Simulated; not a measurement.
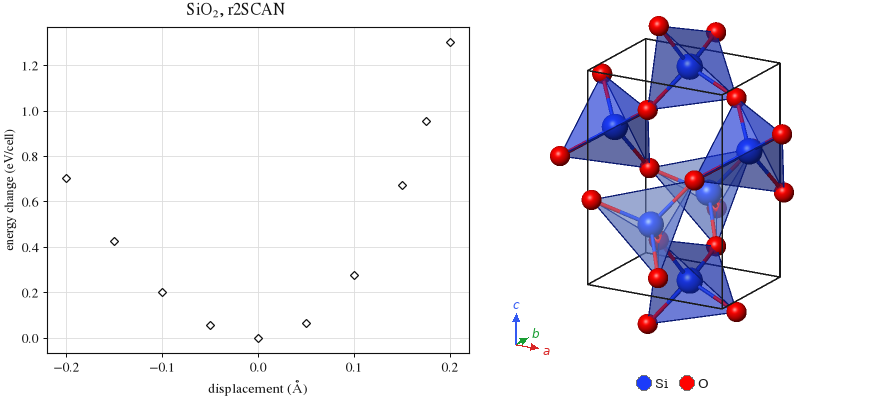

Plotted: energy change against displacement for SiO₂, space group P3_121 (No. 152). The cell is drawn beside the plot.

Structure:
```xyz
9
Lattice="4.9250 0.0000 0.0000 -2.4625 4.2651 0.0000 0.0000 0.0000 5.4175" Properties=species:S:1:pos:R:3 pbc="T T T"
Si    2.3115    0.0000    1.8058
Si   -1.1558    2.0018    3.6116
Si    1.3067    2.2633    0.0000
O     1.3750    1.1448    1.1644
O     3.2461    0.6184    2.9702
O     2.7664    2.5020    4.7760
O     0.3039    1.7632    4.2531
O    -1.0875    3.1204    2.4473
O     0.7836    3.6467    0.6414
```

Computed with an electronic-structure code: one atom of a crystal moved along a line, all else fixed, by plane-wave density functional theory with PAW datasets, free energies less that of the undisturbed cell; scalar-relativistic. Level: r2SCAN, no spin polarisation.

```json
{"setting": "wave cutoff", "value": "500 eV"}
{"setting": "k mesh", "value": "6×6×4"}
{"setting": "occupations", "value": "Gaussian"}
{"setting": "smearing width", "value": "0.05 eV"}
{"setting": "k shift", "value": "(0, 0, 0) (mesh steps)"}
{"setting": "start", "value": "relaxed"}
{"setting": "moved atom", "value": "1"}
{"setting": "direction", "value": "(-0.5809, 0.7101, -0.3979) (Cartesian unit vector)"}
```

### Is the starting structure at a minimum along this coordinate?

Yes: the energy rises on both sides of the starting structure, which is therefore a minimum along this path.

### What does the calculation give for the harmonic force constant k (E = k x²/2 near the start)?

47.2 eV/Å².

Cost: 10 of the runs behind this (r2SCAN single point; inputs of 9 atoms) took 9.4 to 15 s of wall time each (median 12 s), on 2 threads of Intel Xeon 6975P-C (Granite Rapids) or virtual AMD Turin (Zen 5). Launch command: `dft run input.yaml --threads 2 --pin off --max-ram 5120MiB --backend cpu --events-out ev --progress --plain --runs-dir out`. The hosts were shared with other jobs. The program was a development build.
